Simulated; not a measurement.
## SiO2: band-structure calculation

System: SiO2 (6 atoms in the cell).
Method: DFT, PBE, PAW with the program's default frozen-core files, scalar-relativistic, no spin polarisation.

The structure derives from an entry of the Crystallography Open Database. It belongs to a series of runs on one base structure; here: PAW files in place of LAPW. Figures and captions count atoms from 1; the log counts them from 0 in places.

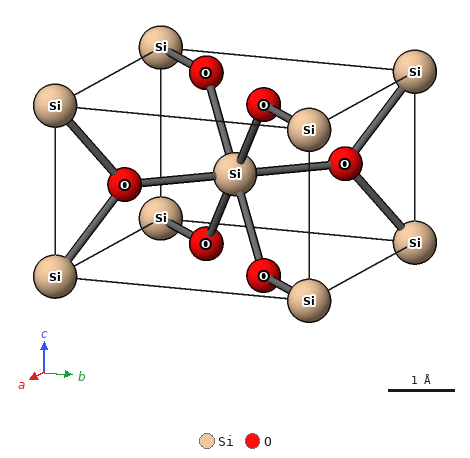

The input geometry (ball-and-stick view of the cell of the calculation, seen slightly off an axis). Near neighbours in the crystal (not all of them lie inside the picture): Si has 6 O at 1.76 to 1.81 Å; O has 3 Si at 1.76 to 1.81 Å.

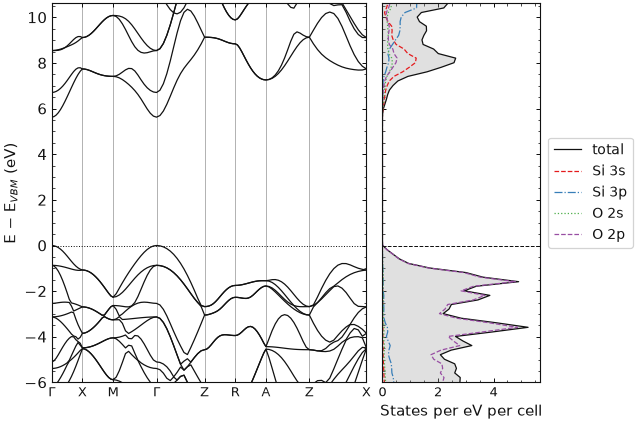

Band structure along Γ–X–M–Γ–Z–R–A–Z–X and density of states (projected on Löwdin-orthogonalised atomic shells), with energies from the valence-band top. There is a gap of 5.63 eV on this path, direct, at Γ.

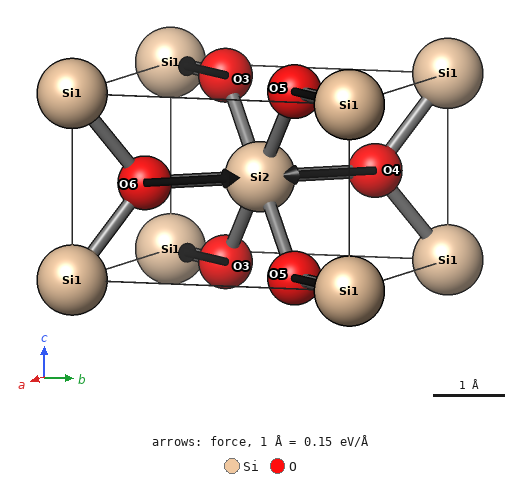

Forces on the atoms as black arrows (ball-and-stick view of the cell of the calculation, seen slightly off an axis; atoms are numbered from 1 in the order of the input). The largest act on all 4 O atoms (0.23 eV/Å). The geometry is not a stationary point of this energy.

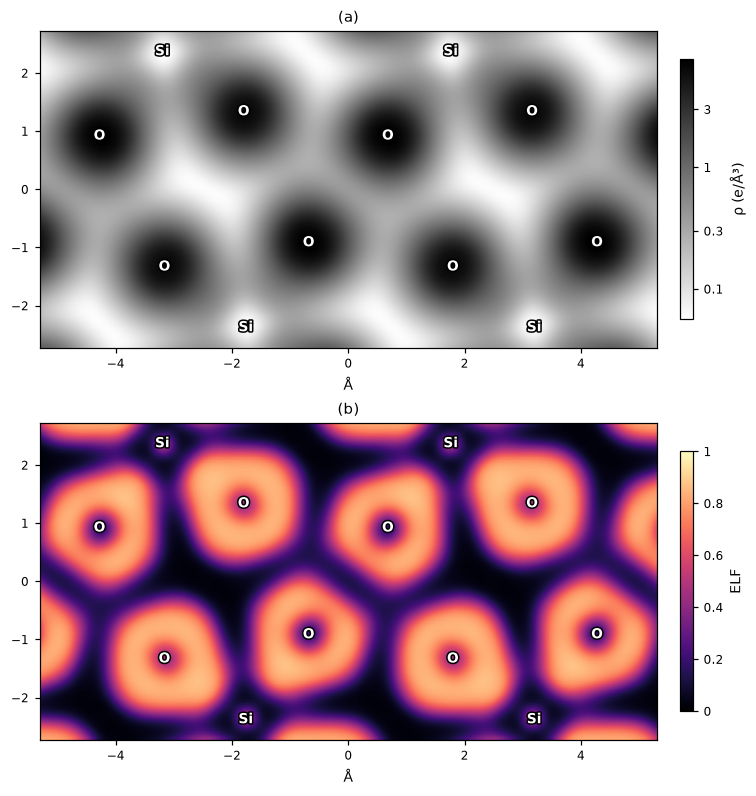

(a) valence charge density (pseudo); (b) electron localisation function on the (111) plane of the conventional cell. The section cuts through Si and O sites. Away from the nuclei the density in this plane falls to 0.06 e/Å³ at its lowest. In a PAW calculation such maps are meaningful between the atoms, not at the nuclei.

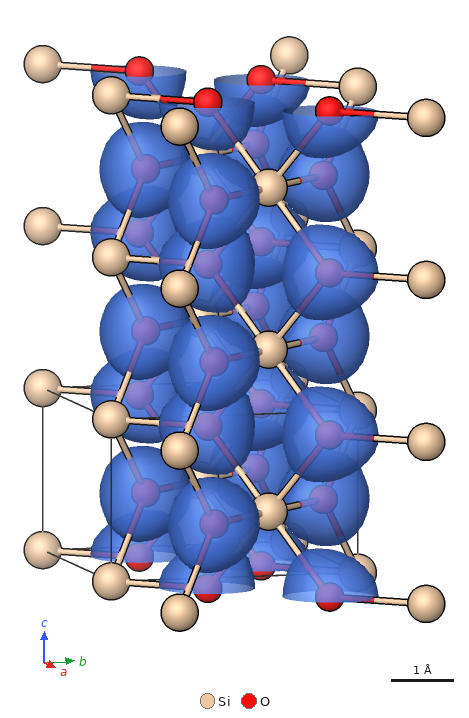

Isosurface of the valence charge density (pseudo) at 1 e/Å³ (blue), seen slightly off an axis. Sticks mark near contacts. The outline is the cell set on symmetry axes. At this value the density breaks into separate islands; it holds about 60 % of the electrons treated as valence. It is pinched off along the Si–O (1.76 Å) and Si–O (1.81 Å) contacts. On the grid the lowest density along these lines, outside the cores, is 0.7 e/Å³ (Si–O, 1.76 Å) and 0.58 e/Å³ (Si–O, 1.81 Å).

The input that produced these results follows, with the program's output.

Input file
```yaml
crystal:
  lattice:
    - [4.1801, 0.0, 0.0]
    - [0.0, 4.1801, 0.0]
    - [0.0, 0.0, 2.6678]
  atoms:
    - { symbol: Si, position: [0.0, 0.0, 0.0] }
    - { symbol: Si, position: [0.5, 0.5, 0.5] }
    - { symbol: O, position: [0.3067, 0.3067, 0.0] }
    - { symbol: O, position: [0.1933, 0.8067, 0.5] }
    - { symbol: O, position: [0.6933, 0.6933, 0.0] }
    - { symbol: O, position: [0.8067, 0.1933, 0.5] }
kpoints:
  mp_grid: { grid: [6, 6, 9] }
  band_path:
    path:
      - [0.0, 0.0, 0.0]
      - [0.0, 0.5, 0.0]
      - [0.5, 0.5, 0.0]
      - [0.0, 0.0, 0.0]
      - [0.0, 0.0, 0.5]
      - [0.0, 0.5, 0.5]
      - [0.5, 0.5, 0.5]
      - [0.0, 0.0, 0.5]
      - [0.0, 0.5, 0.0]
    npoints: 14
scf:
  occupations: { method: fermi_dirac, width: 0.03 }
hamiltonian:
  xc: pbe
  pseudopotentials: { kind: paw }
output:
  forces: true
  stress: true
  eigenvalues: true
  efg: { contact_densities: true }
  populations: true
  bader: true
  dos: { projected: true, de: 0.2, e_range: [-14, 8] }
  write_density: true
  write_potential: true
  elf: true
  volumetric_format: npy
```

Run as:
```bash
dft run input.yaml --threads 2 --pin off --max-ram 6144MiB --backend cpu --events-out ev --progress --plain --runs-dir out
```

The program's output
```
Engine: dft, x86_64-unknown-linux-gnu
Pseudopotentials: kind: paw
Pseudopotential: Si, paw, valence charge 4, recommended cutoff 420 eV (normal), Si.paw
Pseudopotential: O, paw, valence charge 6, recommended cutoff 420 eV (normal), O.paw
Functional definition: PBE
  parameter kappa = 0.804
  parameter beta = 0.06672455060314922
  exchange = pbe_x(kappa = kappa, mu = beta*pi^2/3)
  correlation = pbe_c(beta = beta)
Crystal: 6 atoms, lattice volume = 46.615 Å³
Basis set: ecut = 420 eV, 913 PW (Γ), exchange–correlation on 60×60×36 points (8 copies of the dense FFT grid, shifted against one another)
Bands: 22, of which v1, the nominal top of the filled ones, is band 16 counted from 1 (15 counted from 0)
Symmetry: 16 space group operations
Space group: P42/mnm (ITA 136), of the structure as read, at distance tolerance 3.6e-5 Å
k-points: 50 of 324
Non-local potential: Si, projectors of the file, l = 0: 2, l = 1: 2, l = 2: 2
Non-local potential: O, projectors of the file, l = 0: 2, l = 1: 2, l = 2: 1
PAW form: soft (Blöchl's): semilocal exchange-correlation on the pseudo side does not see the compensation charge
PAW one-centre angular grid: Si, 110 points (default); XC on 64 Gauss nodes
PAW one-centre angular grid: O, 110 points (default); XC on 64 Gauss nodes
Initial density: superposition of atomic densities (neutral atoms: chi_scale 0, normalization atom), corrected by the library's trained network
Initial wavefunctions: pseudopotential atomic-orbital guess
Functional: x = pbe(κ = 0.804, μ = 0.2195149727645171), c = pbe(β = 0.06672455060314922)
SCF iter   1: F=—  HF=-3546.964406 eV  |F-HF|=—  |Δ(HF+E_count)|=         —  Δρ=3.27e-3  dr2=1.86e-3  ethr=1.77e-3  ⟨swp⟩=6.2  Hψ=6036  notcnv=0
preconditioner: auto → none  [insulator: Δε(μ)=5.630 eV  Ē_g=18.820 eV  σ=0.030 eV  W_gap=1.00  n_scr=10 (ndim 8)  ℏωp=30.8 eV  f_vac=0.000  D(μ)=0.00/eV (n_scr^D=0)  ε∞_Penn≈3.7]
SCF iter   2: F=—  HF=-3546.965051 eV  |F-HF|=—  |Δ(HF+E_count)|=   6.45e-4  Δρ=1.58e-3  dr2=3.90e-4  ethr=5.82e-6  ⟨swp⟩=2.0  Hψ=2336  notcnv=0  defer=25
SCF iter   3: F=—  HF=-3546.965119 eV  |F-HF|=—  |Δ(HF+E_count)|=   6.84e-5  Δρ=6.92e-4  dr2=5.92e-5  ethr=1.22e-6  ⟨swp⟩=2.0  Hψ=1600  notcnv=0  defer=25
SCF iter   4: F=—  HF=-3546.965097 eV  |F-HF|=—  |Δ(HF+E_count)|=   2.20e-5  Δρ=9.42e-5  dr2=2.54e-6  ethr=1.85e-7  ⟨swp⟩=2.0  Hψ=1802  notcnv=0  defer=25
SCF iter   5: F=—  HF=-3546.965097 eV  |F-HF|=—  |Δ(HF+E_count)|=   1.65e-7  Δρ=3.10e-5  dr2=2.93e-7  ethr=7.95e-9  ⟨swp⟩=2.0  Hψ=1772  notcnv=0  defer=25
SCF iter   6: F=-3546.965097 eV  HF=-3546.965097 eV  |F-HF|=9.26e-9  |Δ(HF+E_count)|=   6.39e-8  Δρ=7.84e-6  dr2=1.67e-8  ethr=3.13e-10  ⟨swp⟩=11.8  Hψ=7608  notcnv=0
SCF 1 converged in 6 iterations: F = -3546.965097 eV  dr2 = 1.67e-8
  greatest PAW one-centre occupation: 0.861 electrons in one spin orbital (limit 2), on the O atom at site 5 (counted from 0), in its partial waves of l = 0
NSCF: frozen V_eff on 113 k-points
SCF converged after 6 iterations
Free energy (F): -3546.965097 eV
Harris-Foulkes:  -3546.965097 eV  (|F-HF|=9.26e-9)
Internal energy: -3546.965097 eV  (E = F + TS)
E sigma→0 (E₀):  -3546.965097 eV
Fermi energy:    13.379254 eV
--- Per-component energies (eV) ---
  E_band       = 66.148933
  E_kinetic    = 816.177403
  E_local      = -1220.894975  (includes V_loc(G=0)·N_el)
  E_nonlocal   = 236.730710
  E_hartree    = 433.661490
  E_xc         = -412.469487
  E_vxc        = -480.313417  (∫ρ·V_xc dr)
  E_paw        = -1662.033562  (= ΣΔE_a)
  E_vpaw       = -152.887480  (= ΣTr[D̂ρ^β])
  E_aug_tail   = 0.010142  (compensation charges beyond the density's cutoff)
  E_ewald      = -1738.146819
  E_smearing   = -0.000000  (= −TS)
  E_closure    = -0.000000  (closes the sum)
  Σ components = -3546.965097   (vs F -3546.965097, Δ=0.00e0)
--- Forces (eV/Å), atoms counted from 1 ---
  atom   1  Si     0.00000000    -0.00000000     0.00000000
  atom   2  Si     0.00000000     0.00000000     0.00000000
  atom   3  O     -0.15990478    -0.15990478     0.00000000
  atom   4  O      0.15990478    -0.15990478     0.00000000
  atom   5  O      0.15990478     0.15990478     0.00000000
  atom   6  O     -0.15990478     0.15990478     0.00000000
  max |Σ_I F_I| component: 8.33e-17 eV/Å
--- Stress (GPa, compression-positive) ---
       10.646386       0.000000       0.000000
        0.000000      10.646386       0.000000
        0.000000       0.000000      11.261459
  P = ⅓ Tr σ = 10.8514 GPa (108.514 kbar)
--- PAW observables at the nuclei: V_zz in 10²¹ V/m², potentials from the cell's mean, atoms counted from 1 ---
  atom   1  Si V_zz =    +2.000941   η = 0.5493   by run symmetry: allowed
            electrostatic potential = -1360.952192 V   contact ρ = 12799.624886 e/Å³
  atom   2  Si V_zz =    +2.000941   η = 0.5493   by run symmetry: allowed
            electrostatic potential = -1360.952192 V   contact ρ = 12799.624886 e/Å³
  atom   3  O  V_zz =   -11.044695   η = 0.1431   by run symmetry: allowed
            electrostatic potential = -626.335209 V   contact ρ = 2154.003126 e/Å³
  atom   4  O  V_zz =   -11.044695   η = 0.1431   by run symmetry: allowed
            electrostatic potential = -626.335209 V   contact ρ = 2154.003126 e/Å³
  atom   5  O  V_zz =   -11.044695   η = 0.1431   by run symmetry: allowed
            electrostatic potential = -626.335209 V   contact ρ = 2154.003126 e/Å³
  atom   6  O  V_zz =   -11.044695   η = 0.1431   by run symmetry: allowed
            electrostatic potential = -626.335209 V   contact ρ = 2154.003126 e/Å³
--- Band table (eV; the first three rows and the last of 50) ---
  k-point 0: bands = ["-11.9870", "-8.3504", "-8.3504", "-8.1549", "-0.2558", "4.1718", "4.1718", "4.3481", "5.1750", "5.4623", "7.4350", "7.4350", "8.0282", "9.6970", "9.6970", "10.5657", "16.1923", "17.2736", "19.1119", "19.1119", "21.7755", "22.3445"]
  k-point 1: bands = ["-11.8227", "-8.2669", "-8.2669", "-8.1346", "-0.1953", "4.3099", "4.3099", "4.5279", "4.7181", "5.2316", "6.8809", "6.8809", "7.4450", "9.5773", "9.5773", "10.4187", "16.7926", "18.1539", "19.8264", "19.8264", "21.0962", "23.0958"]
  k-point 2: bands = ["-11.3467", "-8.1418", "-8.0441", "-8.0441", "-0.0584", "3.9203", "4.3796", "4.7026", "4.7026", "5.0546", "5.6729", "5.6729", "6.3942", "9.1976", "9.1976", "9.9537", "17.8827", "20.0161", "20.7258", "21.4403", "21.4403", "24.0868"]
  k-point 49: bands = ["-9.0162", "-9.0162", "-7.8051", "-7.8051", "-0.0817", "-0.0817", "2.5072", "2.5072", "6.0086", "6.0086", "6.0892", "6.0892", "8.8086", "8.8086", "8.9988", "8.9988", "17.8936", "17.8936", "21.6125", "21.6125", "22.3942", "22.3942"]
--- Löwdin populations: 6 sites ---
  site symbol       q [e]
     0     Si      2.3617
     1     Si      2.3617
     2      O      6.7214
     3      O      6.7214
     4      O      6.7214
     5      O      6.7214
  spilling = 0.012223 (of n_electrons = 32.000000)
--- Bader charges: 6 sites ---
  site symbol  charge [e]  shift [e]
     0     Si      3.2830     0.0107
     1     Si      3.2830     0.0107
     2      O     -1.6415     0.0054
     3      O     -1.6415     0.0054
     4      O     -1.6415     0.0054
     5      O     -1.6415     0.0054
  estimated error of the sums over rays = 5.0e-4 e
```

File bader_charges.tsv
```
# site	symbol	x_ang	y_ang	z_ang	partial_charge_e	electrons	volume_ang3	relative_density_drop	shared_charge_e	partial_wave_shift_e
# quadrature_error_electrons = 5.0e-4
0	Si	0.0000	0.0000	0.0000	3.28299	10.71701	2.57	-	3.28299	0.01071
1	Si	2.0901	2.0901	1.3339	3.28299	10.71701	2.57	-	3.28299	0.01071
2	O	1.2820	1.2820	0.0000	-1.64149	9.64149	10.37	-	-1.64149	0.00536
3	O	0.8080	3.3721	1.3339	-1.64150	9.64150	10.37	-	-1.64150	0.00536
4	O	2.8981	2.8981	0.0000	-1.64149	9.64149	10.37	-	-1.64149	0.00536
5	O	3.3721	0.8080	1.3339	-1.64149	9.64149	10.37	-	-1.64149	0.00536
```

File rho_z.tsv
```
# z_ang	rho[e/angstrom^3]
# format = dft-planar-average/11
# lattice	4.180100000	0.000000000	0.000000000
# lattice	0.000000000	4.180100000	0.000000000
# lattice	0.000000000	0.000000000	2.667800000
# sites	6
# site	14	0.000000000	0.000000000	0.000000000
# site	14	2.090050000	2.090050000	1.333900000
# site	8	1.282036670	1.282036670	0.000000000
# site	8	0.808013330	3.372086670	1.333900000
# site	8	2.898063330	2.898063330	0.000000000
# site	8	3.372086670	0.808013330	1.333900000
0.000000	9.106639e-1
0.148211	8.554009e-1
0.296422	7.193757e-1
0.444633	5.731405e-1
0.592844	4.858788e-1
0.741056	4.858788e-1
0.889267	5.731405e-1
1.037478	7.193757e-1
1.185689	8.554009e-1
1.333900	9.106639e-1
1.482111	8.554009e-1
1.630322	7.193757e-1
1.778533	5.731405e-1
1.926744	4.858788e-1
2.074956	4.858788e-1
2.223167	5.731405e-1
2.371378	7.193757e-1
2.519589	8.554009e-1
```

File v_z.tsv
```
# z_ang	v_es[eV]	v_tot[eV]
# format = dft-planar-average/11
# xc	pbe
# density_cutoff_ev	1680
# datasets	Si=:simpson_from_first_knot:soft	O=:simpson_from_first_knot:soft
# lattice	4.180100000	0.000000000	0.000000000
# lattice	0.000000000	4.180100000	0.000000000
# lattice	0.000000000	0.000000000	2.667800000
# sites	6
# site	14	0.000000000	0.000000000	0.000000000
# site	14	2.090050000	2.090050000	1.333900000
# site	8	1.282036670	1.282036670	0.000000000
# site	8	0.808013330	3.372086670	1.333900000
# site	8	2.898063330	2.898063330	0.000000000
# site	8	3.372086670	0.808013330	1.333900000
0.000000	-2.661434e-1	-1.292066e1
0.148211	3.812668e-1	-1.213487e1
0.296422	2.171075e0	-1.009091e1
0.444633	4.467803e0	-7.440927e0
0.592844	6.637498e0	-4.975459e0
0.741056	6.637498e0	-4.975459e0
0.889267	4.467803e0	-7.440927e0
1.037478	2.171075e0	-1.009091e1
1.185689	3.812668e-1	-1.213487e1
1.333900	-2.661434e-1	-1.292066e1
1.482111	3.812668e-1	-1.213487e1
1.630322	2.171075e0	-1.009091e1
1.778533	4.467803e0	-7.440927e0
1.926744	6.637498e0	-4.975459e0
2.074956	6.637498e0	-4.975459e0
2.223167	4.467803e0	-7.440927e0
2.371378	2.171075e0	-1.009091e1
2.519589	3.812668e-1	-1.213487e1
```

Results in brief

| quantity | value |
| --- | --- |
| outcome | converged |
| space group (tolerance 0.01 Å) | P4₂/mnm (136) |
| electrons treated | 32 |
| free energy | −3546.9651 eV |
| Fermi energy | 13.379 eV |
| gap on the k-point mesh | 5.63 eV |
| pressure | 10.85 GPa |
| field gradient V_zz (10²¹ V/m²) | Si 2.00, Si 2.00, O −11.04, O −11.04, O −11.04, O −11.04 |
| largest force (length of the vector) | 0.226 eV/Å |
| hardware | 2 threads of Intel Xeon (Sapphire Rapids), 64 GiB of memory available, shared host |
| wall time | 26 s (CPU time 51 s) |
| peak memory | 0.41 GiB |

Notes

The cell is under a pressure of 10.9 GPa at this level, so it is not at its volume of zero pressure.
